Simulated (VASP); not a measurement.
# Geometry relaxation, with input and output: Te (part 2 of 3)

The same run, continued: Te (1 atom in the cell); Kohn-Sham DFT of a periodic cell, PW91, VASP PAW PBE potentials, recommended, no spin polarisation (VASP 6.6.1); cutoff 600 eV, 9×9×9 k-mesh, fermi-dirac of 0.05 eV. The structure derives from a Materials Project entry.

Geometry of the input (Å; fractional positions):
```
2.3059  1.3313  1.6910
-2.3059  1.3313  1.6910
0.0000  -2.6626  1.6910
Te 0.5000  0.5000  0.5000
```

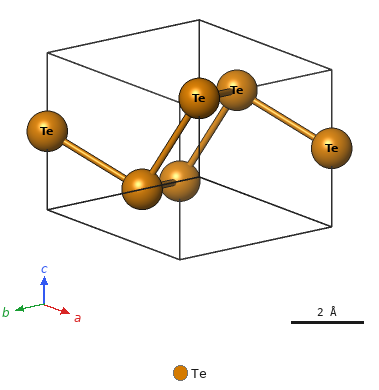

*The starting structure (ball-and-stick view of the cell 3 times as large as that of the calculation, set on its symmetry axes, seen at an oblique angle).*

### Parts of OUTCAR, continued
```
  FORCE on cell =-STRESS in cart. coord.  units (eV):
  Direction    XX          YY          ZZ          XY          YZ          ZX
  --------------------------------------------------------------------------------------
  -------------------------------------------------------------------------------------
  Total       -0.3489636     -0.3489636     -0.1431003      0.0000000      0.0000000      0.0000000
  in kB      -16.5954594    -16.5954594     -6.8053389      0.0000000      0.0000000      0.0000000
  external PRESSURE =     -13.3320859 kB  Pullay stress =       0.0000000 kB

 VOLUME and BASIS-vectors are now :
 -----------------------------------------------------------------------------
  energy-cutoff  :      600.00
  volume of cell :       33.69
      direct lattice vectors                 reciprocal lattice vectors
     2.366683406  1.366405302  1.736322691     0.211266111  0.121974546  0.191976604
    -2.366683406  1.366405302  1.736322691    -0.211266111  0.121974546  0.191976604
     0.000000000 -2.732810603  1.736322691     0.000000000 -0.243949093  0.191976604

 POSITION                                       TOTAL-FORCE (eV/Angst)
 -----------------------------------------------------------------------------------
      0.00000      0.00000      2.60448         0.000000      0.000000      0.000000
 -----------------------------------------------------------------------------------
    total drift:                               -0.000000     -0.000000      0.000000

  FREE ENERGIE OF THE ION-ELECTRON SYSTEM (eV)
  ---------------------------------------------------
  free  energy   TOTEN  =        -3.1196691353 eV

  energy  without entropy=       -3.1141956048  energy(sigma->0) =       -3.11693237

--------------------------------------- Ionic step        3  -------------------------------------------

 number of electron       6.0000000 magnetization

------------------------ aborting loop because EDIFF is reached ----------------------------------------

  FORCE on cell =-STRESS in cart. coord.  units (eV):
  Direction    XX          YY          ZZ          XY          YZ          ZX
  --------------------------------------------------------------------------------------
  -------------------------------------------------------------------------------------
  Total       -0.0481975     -0.0481975      0.0956778      0.0000000      0.0000000      0.0000000
  in kB       -2.3581108     -2.3581109      4.6811263      0.0000000      0.0000000      0.0000000
  external PRESSURE =      -0.0116985 kB  Pullay stress =       0.0000000 kB

 VOLUME and BASIS-vectors are now :
 -----------------------------------------------------------------------------
  energy-cutoff  :      600.00
  volume of cell :       32.75
      direct lattice vectors                 reciprocal lattice vectors
     2.344520479  1.353609530  1.719779008     0.213263226  0.123127581  0.193823353
    -2.344520479  1.353609530  1.719779008    -0.213263226  0.123127581  0.193823353
     0.000000000 -2.707219060  1.719779008     0.000000000 -0.246255161  0.193823353

 POSITION                                       TOTAL-FORCE (eV/Angst)
 -----------------------------------------------------------------------------------
      0.00000      0.00000      2.57967         0.000000     -0.000000      0.000000
 -----------------------------------------------------------------------------------
    total drift:                               -0.000000     -0.000000      0.000000

  FREE ENERGIE OF THE ION-ELECTRON SYSTEM (eV)
  ---------------------------------------------------
  free  energy   TOTEN  =        -3.1236966483 eV

  energy  without entropy=       -3.1183236377  energy(sigma->0) =       -3.12101014

--------------------------------------- Ionic step        4  -------------------------------------------

 number of electron       6.0000000 magnetization

------------------------ aborting loop because EDIFF is reached ----------------------------------------

  FORCE on cell =-STRESS in cart. coord.  units (eV):
  Direction    XX          YY          ZZ          XY          YZ          ZX
  --------------------------------------------------------------------------------------
  -------------------------------------------------------------------------------------
  Total       -0.0475157     -0.0475157      0.0884783      0.0000000      0.0000000      0.0000000
  in kB       -2.3223499     -2.3223499      4.3244181      0.0000000      0.0000000      0.0000000
  external PRESSURE =      -0.1067606 kB  Pullay stress =       0.0000000 kB

 VOLUME and BASIS-vectors are now :
 -----------------------------------------------------------------------------
  energy-cutoff  :      600.00
  volume of cell :       32.78
      direct lattice vectors                 reciprocal lattice vectors
     2.340304498  1.351175432  1.727763782     0.213647412  0.123349391  0.192927608
    -2.340304498  1.351175432  1.727763782    -0.213647412  0.123349391  0.192927608
     0.000000000 -2.702350864  1.727763782     0.000000000 -0.246698782  0.192927608

 POSITION                                       TOTAL-FORCE (eV/Angst)
 -----------------------------------------------------------------------------------
      0.00000      0.00000      2.59165        -0.000000      0.000000     -0.000000
 -----------------------------------------------------------------------------------
    total drift:                               -0.000000     -0.000000      0.000000

  FREE ENERGIE OF THE ION-ELECTRON SYSTEM (eV)
  ---------------------------------------------------
  free  energy   TOTEN  =        -3.1243015485 eV

  energy  without entropy=       -3.1190332403  energy(sigma->0) =       -3.12166739

--------------------------------------- Ionic step        5  -------------------------------------------

 number of electron       6.0000001 magnetization

------------------------ aborting loop because EDIFF is reached ----------------------------------------

  FORCE on cell =-STRESS in cart. coord.  units (eV):
  Direction    XX          YY          ZZ          XY          YZ          ZX
  --------------------------------------------------------------------------------------
  -------------------------------------------------------------------------------------
  Total       -0.0435350     -0.0435350      0.0653525      0.0000000      0.0000000      0.0000000
  in kB       -2.1215670     -2.1215670      3.1847875      0.0000000      0.0000000      0.0000000
  external PRESSURE =      -0.3527822 kB  Pullay stress =       0.0000000 kB

 VOLUME and BASIS-vectors are now :
 -----------------------------------------------------------------------------
  energy-cutoff  :      600.00
  volume of cell :       32.88
      direct lattice vectors                 reciprocal lattice vectors
     2.327656554  1.343873138  1.751718105     0.214808323  0.124019643  0.190289369
    -2.327656554  1.343873138  1.751718105    -0.214808323  0.124019643  0.190289369
     0.000000000 -2.687746276  1.751718105     0.000000000 -0.248039286  0.190289369

 POSITION                                       TOTAL-FORCE (eV/Angst)
 -----------------------------------------------------------------------------------
      0.00000      0.00000      2.62758        -0.000000     -0.000000     -0.000000
 -----------------------------------------------------------------------------------
    total drift:                               -0.000000     -0.000000      0.000000

  FREE ENERGIE OF THE ION-ELECTRON SYSTEM (eV)
  ---------------------------------------------------
  free  energy   TOTEN  =        -3.1258929803 eV

  energy  without entropy=       -3.1209644226  energy(sigma->0) =       -3.12342870

--------------------------------------- Ionic step        6  -------------------------------------------

 number of electron       6.0000001 magnetization

------------------------ aborting loop because EDIFF is reached ----------------------------------------

  FORCE on cell =-STRESS in cart. coord.  units (eV):
  Direction    XX          YY          ZZ          XY          YZ          ZX
  --------------------------------------------------------------------------------------
  -------------------------------------------------------------------------------------
  Total       -0.0322383     -0.0322383     -0.0187610      0.0000000      0.0000000      0.0000000
  in kB       -1.5630161     -1.5630161     -0.9095920      0.0000000      0.0000000      0.0000000
  external PRESSURE =      -1.3452081 kB  Pullay stress =       0.0000000 kB

 VOLUME and BASIS-vectors are now :
 -----------------------------------------------------------------------------
  energy-cutoff  :      600.00
  volume of cell :       33.05
      direct lattice vectors                 reciprocal lattice vectors
     2.302360667  1.329268551  1.799626751     0.217168408  0.125382239  0.185223593
    -2.302360667  1.329268551  1.799626751    -0.217168408  0.125382239  0.185223593
     0.000000000 -2.658537101  1.799626751     0.000000000 -0.250764477  0.185223593

 POSITION                                       TOTAL-FORCE (eV/Angst)
 -----------------------------------------------------------------------------------
      0.00000      0.00000      2.69944        -0.000000     -0.000000      0.000000
 -----------------------------------------------------------------------------------
    total drift:                               -0.000000     -0.000000      0.000000

  FREE ENERGIE OF THE ION-ELECTRON SYSTEM (eV)
  ---------------------------------------------------
  free  energy   TOTEN  =        -3.1273720272 eV

  energy  without entropy=       -3.1218206702  energy(sigma->0) =       -3.12459635

--------------------------------------- Ionic step        7  -------------------------------------------

 number of electron       6.0000001 magnetization

------------------------ aborting loop because EDIFF is reached ----------------------------------------

  FORCE on cell =-STRESS in cart. coord.  units (eV):
  Direction    XX          YY          ZZ          XY          YZ          ZX
  --------------------------------------------------------------------------------------
  -------------------------------------------------------------------------------------
  Total       -0.0320121     -0.0320121     -0.0247541      0.0000000      0.0000000     -0.0000000
  in kB       -1.5515685     -1.5515685     -1.1997865      0.0000000      0.0000000     -0.0000000
  external PRESSURE =      -1.4343078 kB  Pullay stress =       0.0000000 kB

 VOLUME and BASIS-vectors are now :
 -----------------------------------------------------------------------------
  energy-cutoff  :      600.00
  volume of cell :       33.06
      direct lattice vectors                 reciprocal lattice vectors
     2.300668747  1.328291720  1.802831130     0.217328114  0.125474445  0.184894374
    -2.300668747  1.328291720  1.802831130    -0.217328114  0.125474445  0.184894374
     0.000000000 -2.656583440  1.802831130     0.000000000 -0.250948890  0.184894374

 POSITION                                       TOTAL-FORCE (eV/Angst)
 -----------------------------------------------------------------------------------
      0.00000      0.00000      2.70425        -0.000000      0.000000     -0.000000
 -----------------------------------------------------------------------------------
    total drift:                               -0.000000     -0.000000      0.000000

  FREE ENERGIE OF THE ION-ELECTRON SYSTEM (eV)
  ---------------------------------------------------
  free  energy   TOTEN  =        -3.1273808925 eV

  energy  without entropy=       -3.1217131218  energy(sigma->0) =       -3.12454701

--------------------------------------- Ionic step        8  -------------------------------------------

 number of electron       6.0000001 magnetization

------------------------ aborting loop because EDIFF is reached ----------------------------------------

  FORCE on cell =-STRESS in cart. coord.  units (eV):
  Direction    XX          YY          ZZ          XY          YZ          ZX
  --------------------------------------------------------------------------------------
  -------------------------------------------------------------------------------------
  Total        0.0904129      0.0904129      0.0804173      0.0000000      0.0000000      0.0000000
  in kB        4.4307778      4.4307778      3.9409354      0.0000000      0.0000000      0.0000000
  external PRESSURE =       4.2674970 kB  Pullay stress =       0.0000000 kB

 VOLUME and BASIS-vectors are now :
 -----------------------------------------------------------------------------
  energy-cutoff  :      600.00
  volume of cell :       32.69
      direct lattice vectors                 reciprocal lattice vectors
     2.289502040  1.321844619  1.800480076     0.218388100  0.126086428  0.185135808
    -2.289502040  1.321844619  1.800480076    -0.218388100  0.126086428  0.185135808
    -0.000000000 -2.643689238  1.800480076     0.000000000 -0.252172856  0.185135808

 POSITION                                       TOTAL-FORCE (eV/Angst)
 -----------------------------------------------------------------------------------
      0.00000      0.00000      2.70072         0.000000      0.000000      0.000000
 -----------------------------------------------------------------------------------
    total drift:                               -0.000000     -0.000000      0.000000

  FREE ENERGIE OF THE ION-ELECTRON SYSTEM (eV)
  ---------------------------------------------------
  free  energy   TOTEN  =        -3.1270682589 eV

  energy  without entropy=       -3.1213325513  energy(sigma->0) =       -3.12420041

--------------------------------------- Ionic step        9  -------------------------------------------

 number of electron       6.0000001 magnetization

 Free energy of the ion-electron system (eV)
  ---------------------------------------------------
  ext. energy  EPLUGINS =         0.00000000
  ---------------------------------------------------
  free energy    TOTEN  =        -3.12742728 eV

  energy without entropy =       -3.12174108  energy(sigma->0) =       -3.12458418

 E-fermi :   6.3146     XC(G=0):  -9.2788     alpha+bet :-10.8756

 val. band max:        6.3022021745   @ k =  -0.1111   0.1111   0.0000
 cond. band min:       6.3236627692   @ k =  -0.1111   0.1111   0.1111
 fundamental gap:      0.0214605948
 Fermi energy:         6.3146340752

 k-point     1 :       0.0000    0.0000    0.0000
  band No.  band energies     occupation
      1      -7.2266      2.00000
      2       7.3611      0.00000
      3       7.5327      0.00000
      4       7.5327      0.00000
      5      12.3808      0.00000
      6      12.3808      0.00000
      7      12.7864      0.00000

 k-point     2 :       0.1111    0.0000    0.0000
  band No.  band energies     occupation
      1      -7.0841      2.00000
      2       6.0514      1.98971
      3       7.5471      0.00000
      4       7.6586      0.00000
      5      12.5149      0.00000
      6      12.7873      0.00000
      7      14.2466      0.00000

 k-point     3 :       0.2222    0.0000    0.0000
  band No.  band energies     occupation
      1      -6.6788      2.00000
      2       3.7725      2.00000
      3       7.8893      0.00000
      4       8.0039      0.00000
      5      12.9033      0.00000
      6      13.2739      0.00000
      7      17.2307      0.00000

 k-point     4 :       0.3333    0.0000    0.0000
  band No.  band energies     occupation
      1      -6.1036      2.00000
      2       1.7991      2.00000
      3       8.3412      0.00000
      4       8.4572      0.00000
      5      13.4809      0.00000
      6      14.0642      0.00000
      7      17.6223      0.00000

 k-point     5 :       0.4444    0.0000    0.0000
  band No.  band energies     occupation
      1      -5.6128      2.00000
      2       0.5835      2.00000
      3       8.6861      0.00000
      4       8.8033      0.00000
      5      14.0174      0.00000
      6      15.1383      0.00000
      7      16.4773      0.00000

 [... the levels of 18 k-points are left out ...]

 k-point    24 :       0.4444    0.4444    0.0000
  band No.  band energies     occupation
      1      -3.9660      2.00000
      2       1.9296      2.00000
      3       2.1747      2.00000
      4       8.8622      0.00000
      5       9.9688      0.00000
      6      16.6645      0.00000
      7      18.5876      0.00000

 [... further k-points ...]

------------------------ aborting loop because EDIFF is reached ----------------------------------------

  FORCE on cell =-STRESS in cart. coord.  units (eV):
  Direction    XX          YY          ZZ          XY          YZ          ZX
  --------------------------------------------------------------------------------------
  -------------------------------------------------------------------------------------
  Total        0.0005500      0.0005500      0.0036189      0.0000000      0.0000000     -0.0000000
  in kB        0.0267355      0.0267355      0.1759168      0.0000000      0.0000000     -0.0000000
  external PRESSURE =       0.0764626 kB  Pullay stress =       0.0000000 kB

 VOLUME and BASIS-vectors are now :
 -----------------------------------------------------------------------------
  energy-cutoff  :      600.00
  volume of cell :       32.96
      direct lattice vectors                 reciprocal lattice vectors
     2.297708905  1.326582855  1.802207961     0.217608070  0.125636078  0.184958307
    -2.297708905  1.326582855  1.802207961    -0.217608070  0.125636078  0.184958307
     0.000000000 -2.653165710  1.802207961     0.000000000 -0.251272155  0.184958307

 POSITION                                       TOTAL-FORCE (eV/Angst)
 -----------------------------------------------------------------------------------
      0.00000      0.00000      2.70331        -0.000000      0.000000     -0.000000
 -----------------------------------------------------------------------------------
    total drift:                               -0.000000     -0.000000      0.000000

  FREE ENERGIE OF THE ION-ELECTRON SYSTEM (eV)
  ---------------------------------------------------
  free  energy   TOTEN  =        -3.1274272752 eV

  energy  without entropy=       -3.1217410769  energy(sigma->0) =       -3.12458418

 reached required accuracy - stopping structural energy minimisation
```

### CONTCAR
```
Te
   1.00000000000000
     2.2977089053406257    1.3265828550342271    1.8022079607974186
    -2.2977089053406248    1.3265828550342271    1.8022079607974186
     0.0000000000000000   -2.6531657100684529    1.8022079607974186
  Te
     1
Direct
     0.5000000000000000    0.5000000000000000    0.5000000000000000

  0.00000000E+00  0.00000000E+00  0.00000000E+00
```

Command: `mpirun -np 1 vasp_std > vasp.out`.
